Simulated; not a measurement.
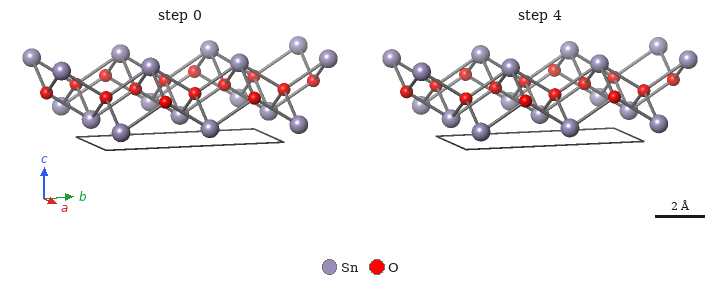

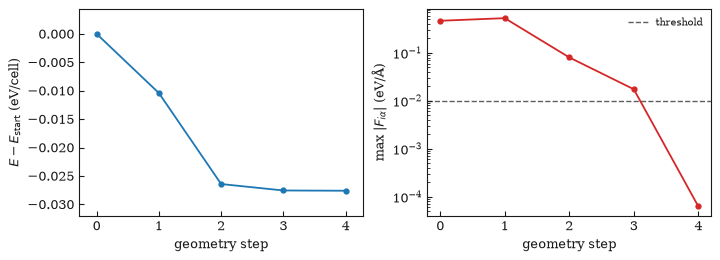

First and last geometry of a relaxation of a slab of composition SnO, with the history of the run. A ball-and-stick model of the 1 × 2 repeat of the cell, outlined in the plane, without the vacuum, seen slightly off an axis.

Case: strain along x +0.050, atoms relaxed.

These are results of DFT PBE+D3(BJ), scalar-relativistic, plane waves, PAW, not measurements.

Input
```yaml
crystal:
  lattice:
    - [4.0115883606, 0.0, 0.0]
    - [0.0, 3.8205603434, 0.0]
    - [0.0, 0.0, 30.6334027592]
  atoms:
    - { symbol: Sn, position: [0.5, 0.0, 0.461413835] }
    - { symbol: O, position: [0.0, 0.0, 0.5] }
    - { symbol: O, position: [0.5, 0.5, 0.5] }
    - { symbol: Sn, position: [0.0, 0.5, 0.538586165] }
  periodic: [true, true, false]
basis:
  ecutwfc: 420
kpoints:
  mp_grid: { grid: [6, 6, 1] }
  band_path:
    path:
      - [0, 0, 0]
      - [0.5, 0, 0]
      - [0.5, 0.5, 0]
      - [0, 0.5, 0]
      - [0, 0, 0]
      - [0.5, 0.5, 0]
    npoints: 8
hamiltonian:
  xc: pbe
  dispersion: d3bj
scf:
  occupations: { method: gaussian, width: 0.02 }
output:
  forces: true
  stress: true
  eigenvalues: true
  write_density: true
  write_potential: true
  elf: true
  volumetric_format: npy
relax:
  adjacent_minimum: "off"
  f_tol: 0.01
  max_steps: 40
```

Launched with:
```bash
dft run input.yaml --threads 2 --pin off --max-ram 5120MiB --backend cpu --events-out ev --progress --plain --runs-dir out
```

Question: Did the run converge, and what did it change?

Answer: It converged. The energy falls by 27.6 meV per cell of the calculation in 4 geometry steps. Largest force component: 0.47 eV/Å at the start, under 0.0001 eV/Å at the end. The largest moves relative to the structure's centre, 0.048 Å, are those of O2 and O3. O2 goes along the normal (−c). Largest moves by element: O 0.048 Å, Sn 0.033 Å. The lattice vectors keep their values. Among the contacts that change: O3–Sn4 2.328 → 2.289 Å, O2–Sn4 2.246 → 2.254 Å. Bond angles that change, for instance: O2–Sn1–O2 119.0° → 122.4°, Sn1–O2–Sn1 119.0° → 122.4°.

```json
{"step": "0", "E − E(0), meV/atom": "0.00", "largest force component, eV/Å": "0.4668"}
{"step": "1", "E − E(0), meV/atom": "-2.60", "largest force component, eV/Å": "0.5291"}
{"step": "2", "E − E(0), meV/atom": "-6.61", "largest force component, eV/Å": "0.0804"}
{"step": "3", "E − E(0), meV/atom": "-6.89", "largest force component, eV/Å": "0.0174"}
{"step": "4", "E − E(0), meV/atom": "-6.90", "largest force component, eV/Å": "0.0001"}
```

Timing: the PBE+D3(BJ) relaxation behind this (4 atoms in its input) took 33 s on 2 threads of AMD EPYC 7R43 (Zen 3), with a peak memory of 0.76 GiB. The host was shared with other jobs. The program was a development build.
